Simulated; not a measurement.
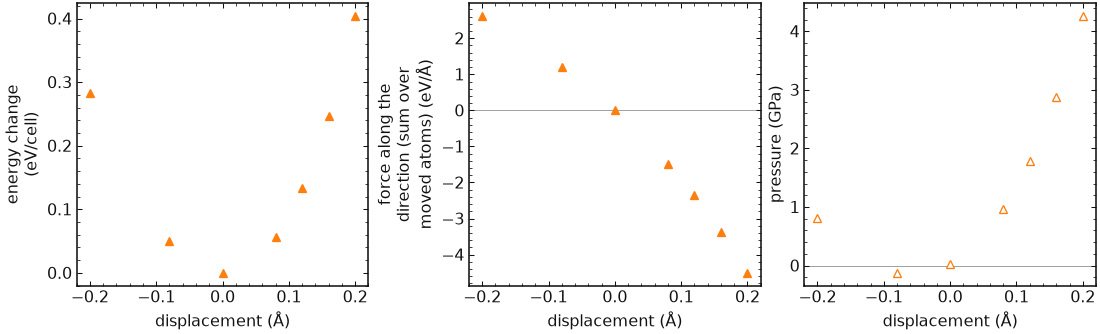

The figure shows the energy change, force along the direction (sum over moved atoms) and pressure against displacement for HfO₂, space group P4_2/nmc (No. 137).

Structure:
```
CELL_PARAMETERS angstrom
3.60430 0.00000 0.00000
0.00000 3.60430 0.00000
0.00000 0.00000 5.26397
ATOMIC_POSITIONS crystal
Hf 0.50000 0.50000 0.50000
Hf 0.00000 0.00000 0.00000
O 0.00000 0.50000 0.69325
O 0.50000 0.00000 0.80675
O 0.50000 0.00000 0.30675
O 0.00000 0.50000 0.19325
```

Method: one atom of a crystal moved along a line, all else fixed, by plane-wave density functional theory with PAW datasets, free energies less that of the undisturbed cell, pressure positive in compression; scalar-relativistic. Level: PBE, no spin polarisation.

- wave cutoff: 420 eV
- k mesh: 6×6×4
- occupations: Gaussian
- smearing width: 0.05 eV
- k shift: (0, 0, 0) (mesh steps)
- start: relaxed
- moved atom: 3
- direction: (−0.8708, 0, −0.4916) (Cartesian unit vector)

The points at displacement −0.16 Å, −0.12 Å and −0.04 Å are left out of the plot. What values does the calculation give there?

```
displacement (Å)  energy change (eV/cell)  force along the direction (sum over moved atoms) (eV/Å)  pressure (GPa)
           -0.16                   0.1861                                                     2.19           0.365
           -0.12                   0.1079                                                     1.72           0.049
           -0.04                   0.0128                                                     0.63          -0.140
```

Cost: 10 of the runs behind this (PBE single point; inputs of 6 atoms) needed 4.3 to 13 s of wall time each (median 13 s), on one thread of Arm Neoverse V2. Launch command: `dft run input.yaml --threads 1 --pin off --max-ram 2560MiB --backend cpu --events-out ev --progress --plain --runs-dir out`. The hosts were shared with other jobs. The program was a development build.
